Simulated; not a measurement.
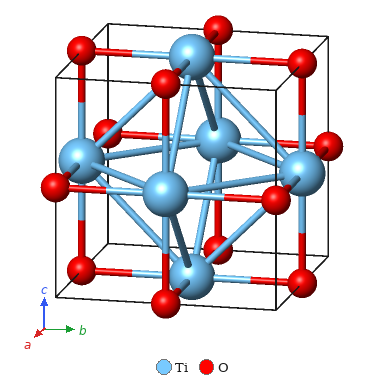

System: TiO, space group Pm-3m (No. 221). The picture shows the conventional cell.

Structure:
```cif
data_structure
_symmetry_space_group_name_H-M 'P 1'
_symmetry_Int_Tables_number 1
_cell_length_a 4.0586
_cell_length_b 4.0586
_cell_length_c 4.0586
_cell_angle_alpha 90.000
_cell_angle_beta 90.000
_cell_angle_gamma 90.000
_cell_volume 66.85
loop_
_atom_site_label
_atom_site_type_symbol
_atom_site_fract_x
_atom_site_fract_y
_atom_site_fract_z
_atom_site_occupancy
Ti1 Ti 0.50000 0.50000 0.00000 1
Ti2 Ti 0.00000 0.50000 0.50000 1
Ti3 Ti 0.50000 0.00000 0.50000 1
O1 O 0.00000 0.50000 0.00000 1
O2 O 0.50000 0.00000 0.00000 1
O3 O 0.00000 0.00000 0.50000 1
```

Computed with an electronic-structure code: third-order Birch-Murnaghan fit to density functional energies at scaled volumes of the given relaxed cell, shape and atoms relaxed at each volume (as far as symmetry leaves them free); energies count from the fitted minimum; plane waves with PAW datasets, Γ-centred k mesh. Level: r2SCAN, collinear spin.

- wave cutoff: 500 eV
- k mesh: 10×10×10
- occupations: Gaussian
- smearing width: 0.1 eV

Predict the energy above the minimum and pressure against volume. The volume takes the values 10.473, 10.808, 11.142, 11.476, 11.811 Å³/atom.

A third-order Birch–Murnaghan fit gives V0 = 11.15 Å³/atom, B0 = 220 GPa and B′ = 4.2. The energy above the minimum is 31.0 meV/atom at volume 10.473 Å³/atom and 24.6 meV/atom at 11.811 Å³/atom; the lowest computed point is at volume 11.142 Å³/atom (0.0 meV/atom). The pressure falls from 15.55 GPa at volume 10.473 Å³/atom to −11.33 GPa at 11.811 Å³/atom, and changes sign near 11.14 Å³/atom. The solid is metallic at every point.

| volume (Å³/atom) | energy above the minimum (meV/atom) | pressure (GPa) |
| --- | --- | --- |
| 10.473 | 31.0 | 15.55 |
| 10.808 | 7.4 | 7.18 |
| 11.142 | 0.0 | 0.03 |
| 11.476 | 6.4 | −6.09 |
| 11.811 | 24.6 | −11.33 |

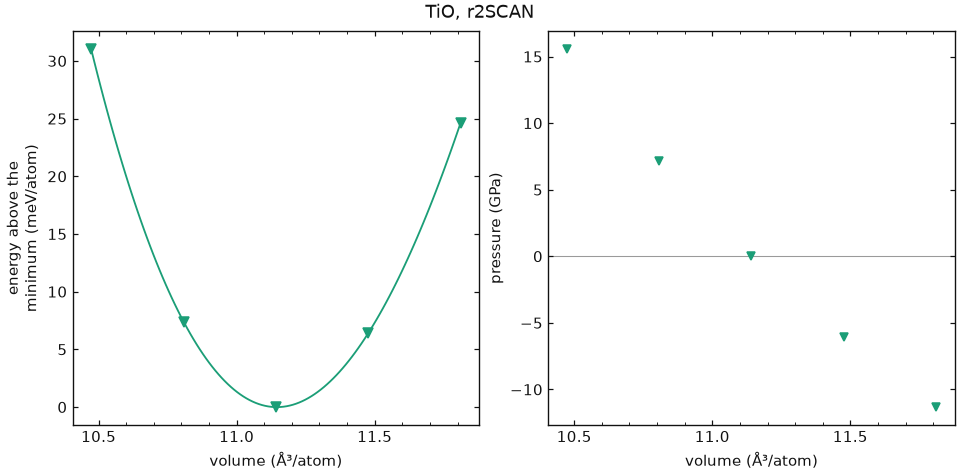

Caveats: state may not be the lowest.

Wall-clock times with 6 atoms in the input, where recorded: r2SCAN single point (4 runs), 64 to 71 s each; r2SCAN cell relaxation, 3.3 min. They ran on one thread of Arm Neoverse V2. Launch command: `dft run input.yaml --threads 1 --pin off --max-ram 2560MiB --backend cpu --events-out ev --progress --plain --runs-dir out`. Each time covers all that its run computed. The hosts were shared, so the times are rough. The program was a development build.
